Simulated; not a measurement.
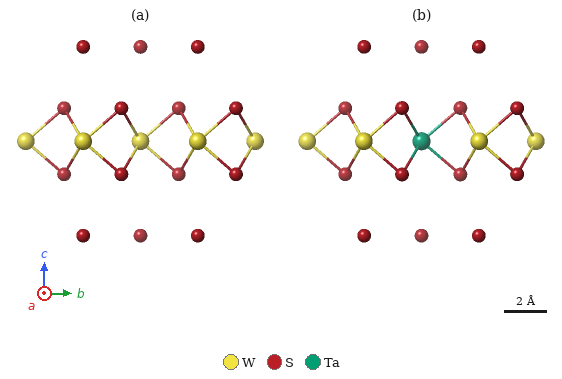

Left: perfect WS$_{2}$. Right: the same region with one point defect, after relaxing the atoms in a supercell of 42 sites. The picture is a ball-and-stick view of the atoms within 6.0 Å of one point, in a slice 4.2 Å thick across the line of sight, seen along the a axis.

These are results of DFT PBE+D3(BJ), scalar-relativistic, plane waves, PAW, not measurements. Settings: plane-wave cutoff 420 eV; k-point mesh 2 × 2 × 2; occupations gaussian; smearing width 0.01 eV; collinear spin. The cell is small and the k-mesh coarse, so the numbers are rough. The axes drawn are those of the host's conventional cell.

### What kind of defect was made?

A tungsten atom is replaced by tantalum.

The charge state of the cell is 0.

### What does the relaxation do around it?

In the host the W atom has 6 S at 2.41 Å; the Ta atom ends with 6 S at 2.44 Å. Of the host's atoms, a sulfur atom moves furthest from its site, by 0.03 Å. Relaxing the atoms from the host's sites lowers the energy by 0.06 eV. At a tolerance of 0.02 Å the relaxed supercell has space group P-6.

Wall time of the runs with 42 atoms in the input, where recorded: PBE+D3(BJ) single point, 20 s; PBE+D3(BJ) relaxation, 3.1 min. They ran on 4 threads of Arm Neoverse V1. The times give a sense of scale, and aren't a controlled comparison. The machines were shared with other jobs. The program was a development build.
